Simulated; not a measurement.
A series of calculations on Ga₂₃NiP₂₄

## 1. Relaxation

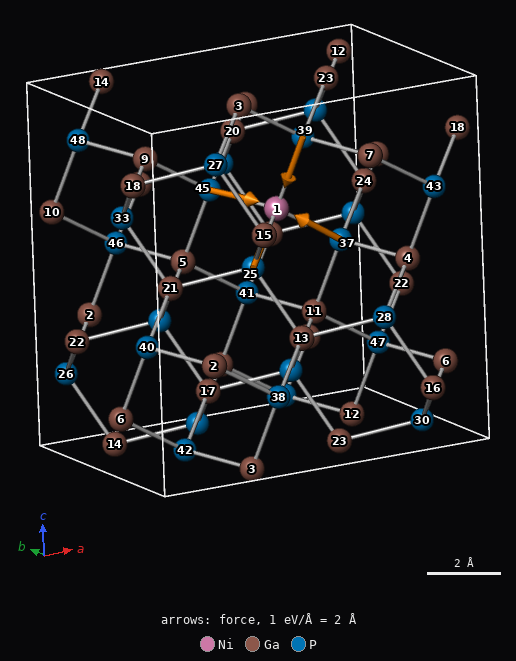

Starting geometry of a defect cell of composition Ga23NiP24 with the computed forces as orange arrows. The picture is a ball-and-stick view of the cell of the calculation, seen slightly off an axis.

Case: Ni on a Ga site (b), charge +0, atoms relaxed at the host's cell.

Theory: DFT PBE, scalar-relativistic, plane waves, PAW. (plane-wave cutoff 420 eV; k-point mesh 2 × 2 × 2; occupations gaussian; smearing width 0.01 eV; collinear spin; atoms relaxed in a fixed cell; force threshold 0.025 eV/Å; at most 45 steps)

What follows when this structure is relaxed?

Answer. It isn't relaxed: the largest force vector, on a P atom, is 0.89 eV/Å. The atoms end up moving mostly along the starting forces (cosine between the two patterns 0.94). After 4 geometry steps the energy has fallen by 0.270 eV per cell of the calculation. The largest force component goes from 0.89 to 0.0019 eV/Å. The largest moves, 0.13 Å, are those of P atoms. By element the largest moves are P 0.13 Å, Ga 0.04 Å. Ni stays in place. The lattice vectors keep their values. Near-neighbour distances that change, for instance: Ni–P 2.381 → 2.251 Å, Ni–P 2.392 → 2.265 Å, Ga–P 2.381 → 2.398 Å. Among the angles between lasting bonds that change: P–Ga–P 109.8° → 113.3°, P–Ga–P 109.2° → 112.5°, P–Ga–P 109.2° → 112.3°. The run took 7.7 min on 4 threads of Arm Neoverse V1, on a shared host, peak memory 5.5 GiB.

## 2. Relaxation

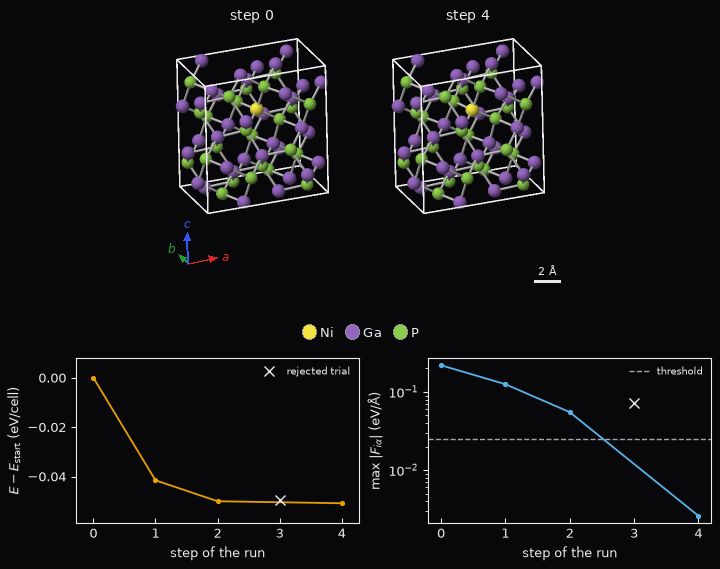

First and last geometry of a relaxation of a defect cell of composition Ga$_{23}$NiP$_{24}$ (cell charge −1), with the history of the run. The picture is a ball-and-stick view of the cell of the calculation, seen slightly off an axis.

Case: Ni on a Ga site (b), charge -1, atoms relaxed at the host's cell.

These are results of an electronic-structure code, DFT PBE, scalar-relativistic, plane waves, PAW, not measurements. Set-up: plane-wave cutoff 420 eV; k-point mesh 2 × 2 × 2; occupations gaussian; smearing width 0.01 eV; collinear spin; atoms relaxed in a fixed cell; force threshold 0.025 eV/Å; at most 45 steps.

Did the run converge, and what did it change?

It converged. The largest move is that of the Ni atom, 0.077 Å along [−1 −1 −1]. Largest moves by element: Ni 0.077 Å, P 0.073 Å, Ga 0.040 Å. The cell doesn't change. Some distances before and after: Ga–P 2.390 → 2.364 Å, Ga–P 2.401 → 2.378 Å, Ga–P 2.394 → 2.404 Å, Ga–P 2.384 → 2.391 Å. Among the angles between lasting bonds that change: Ni–P–Ga 112.6° → 116.9°, P–Ni–P 109.1° → 105.8°, P–Ni–P 109.8° → 112.9°. The energy falls by 50.8 meV per cell of the calculation in 3 accepted moves (4 points after the start). Largest force component: 0.22 eV/Å at the start, 0.0026 eV/Å at the end. The line search rejected the trial step at point 3 of the run, counted from 0. The run took 8.7 min on 4 threads of Arm Neoverse V1, with other jobs on the host, peak memory 5.5 GiB.

Limits of the set-up: the cell is charged, on a uniform background, and energies carry no finite-size correction.

## 3. Defect

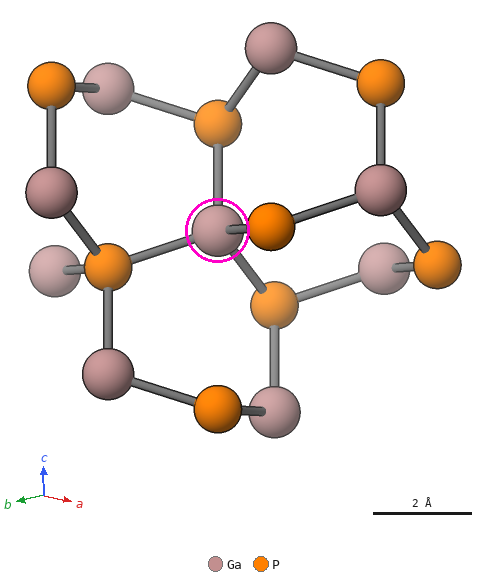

Perfect GaP. Style: ball-and-stick. Shown: the atoms within 5.4 Å of one point, in a slice 5.0 Å thick across the line of sight, from a free direction.

These are results of an electronic-structure code, DFT PBE, scalar-relativistic, plane waves, PAW, not measurements. Set-up: plane-wave cutoff 420 eV; k-point mesh 2 × 2 × 2; occupations gaussian; smearing width 0.01 eV; collinear spin. The cell is small and the k-mesh coarse, so the numbers are rough. A uniform background neutralises the charged cell. The axes drawn are those of the host's conventional cell.

A gallium atom is replaced by nickel at the ringed place, in charge state −1. The supercell has 48 sites, and the atoms are relaxed at the host's cell.

How do the neighbours respond?

In the host the Ga atom has 4 P at 2.38 to 2.39 Å; the Ni atom ends with 4 P at 2.25 to 2.26 Å. Of the host's atoms, a phosphorus atom moves furthest from its site, by 0.17 Å. The Ni atom itself moves 0.08 Å from where it was put. The cell's net moment is 2.00 μB.

The relaxed defect, seen from the same direction:

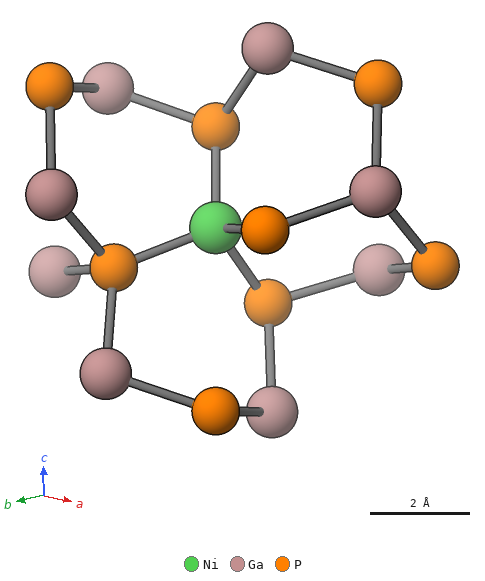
